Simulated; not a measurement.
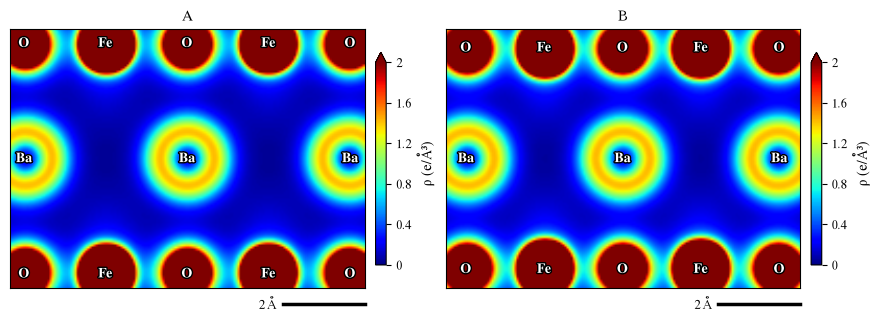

BaFeO3. The valence pseudo-density of two cells that differ in size, on the (110) plane of each (indices in the axes of the calculation cell), at one length scale and on one colour scale: A has 12.4 Å³ an atom and B 11.0.

These are results of DFT PBEsol, scalar-relativistic, plane waves, PAW, not measurements.

The density is the valence pseudo-density of a PAW calculation; it isn't the true density close to the nuclei.

What changes from the larger cell to the smaller?

Answer. From the larger cell to the smaller, the shortest Ba–O contact goes from 2.80 to 2.69 Å, and the density at its midpoint from 0.21 to 0.26 e/Å³; Fe–O goes from 1.98 to 1.90 Å, and the density at its midpoint from 0.63 to 0.75 e/Å³; the pressure goes from −8 to 12 GPa; the largest moment (Fe) goes from 2.8 to 2.6 μB.

Timing: of two timed runs behind this (PBEsol single point; inputs of 5 atoms), the shorter took 18 s of wall time and the longer 32 s, on 2 threads of Intel Xeon Platinum 8259CL (Skylake/Cascade Lake). The hosts were shared with other jobs. The program was a development build.
